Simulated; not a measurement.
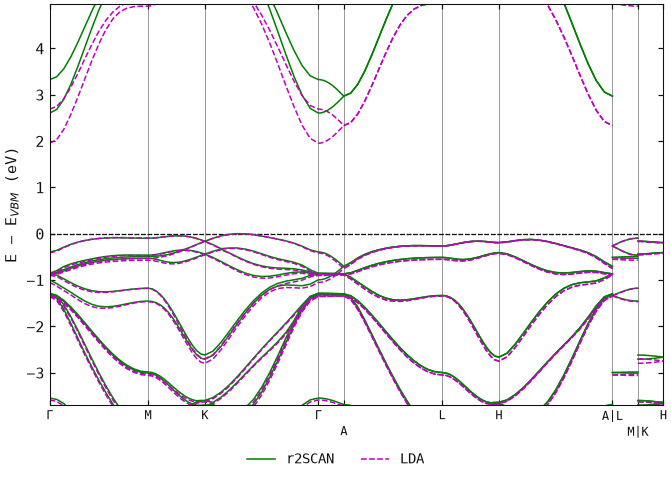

Band structures of SnO$_{2}$, space group P6_3/mmc (No. 194), 6 atoms in the cell (a = 3.231 Å, c = 10.791 Å (hexagonal axes)), by two methods on the same cell. Each is counted from its own valence-band top.

Question: How do the methods compare?

Answer: r2SCAN gives a gap of 2.60 eV along the path and LDA gives a gap of 1.95 eV along the path. Over the top 3 filled bands the two differ by 0.02 eV on average.

Settings. r2SCAN: built-in PAW, no spin polarisation, no spin-orbit coupling, 9×9×3 k mesh, 500 eV cutoff, Fermi-Dirac smearing of 0.05 eV. LDA: built-in PAW, no spin polarisation, no spin-orbit coupling, 9×9×3 k mesh, 420 eV cutoff, Fermi-Dirac smearing of 0.05 eV.

Bands are joined in order of energy. The cell is at −8 GPa in LDA and −6 GPa in r2SCAN. The PAW data sets were made with another functional. LDA, GGA and most meta-GGA functionals understate gaps. The usual form of SnO2 is rutile.

Wall times with 6 atoms in the input: LDA band structure, 13 s; r2SCAN band structure, 16 s. They ran on 2 threads of Arm Neoverse V2. The times give a sense of scale, and aren't a controlled comparison. The hosts were shared with other jobs. The program was a development build.
